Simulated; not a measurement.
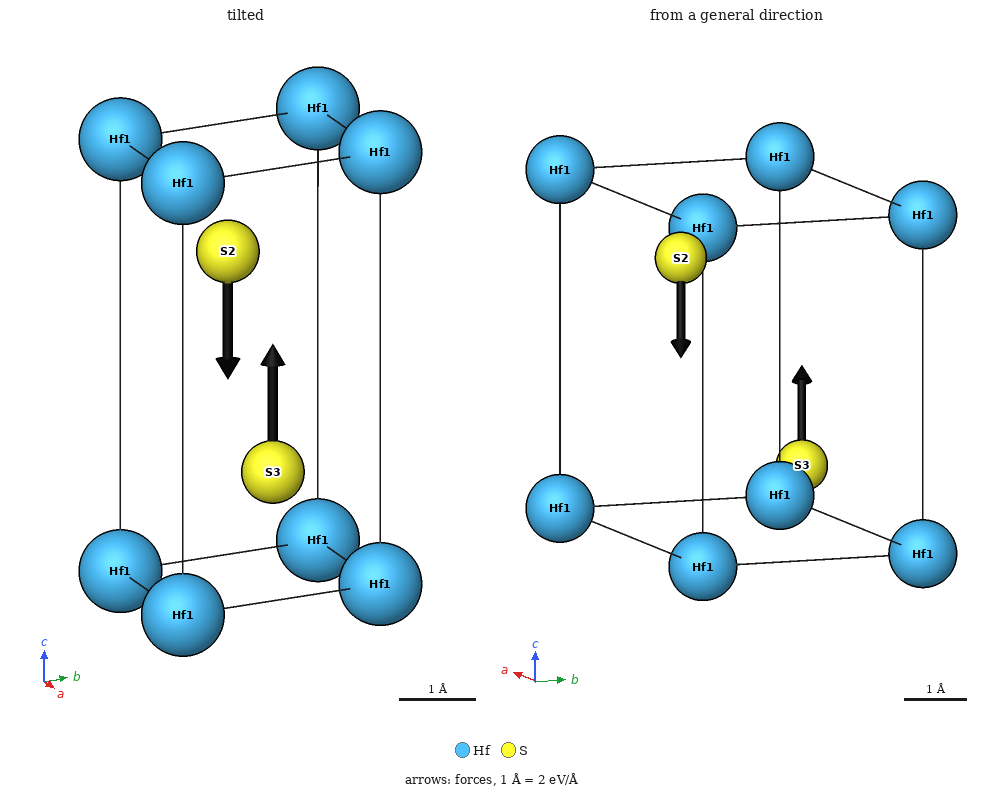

This spheres-only model is shown slightly off an axis and from a general direction. The frame is the simulation cell; atoms at its boundary are shown with their periodic copies. The arrows are the computed forces on the atoms.

System: HfS2. Calculation details: unnamed code, DFT PBE, scalar-relativistic, plane waves, PAW; 420 eV cutoff, a 9×9×6 grid in reciprocal space, Gaussian smearing of 0.02 eV, no spin polarisation.

Question: Is the structure at a minimum of the energy?

Answer: No. The atoms still feel forces of up to about 2.7 eV/Å, far above a usual threshold of 0.01 to 0.03 eV/Å.

Question: Where is the maximum force, and how large is it?

Answer: S2 and S3, about 2.7 eV/Å.

Provenance: a structure listed in the Materials Project. The cell was then strained or its atoms displaced on purpose. It went into a calculation with the program.

The PBE single point behind this (3 atoms in its input) took 5.8 s of wall time on one thread (processor not recorded). The program was a development build.
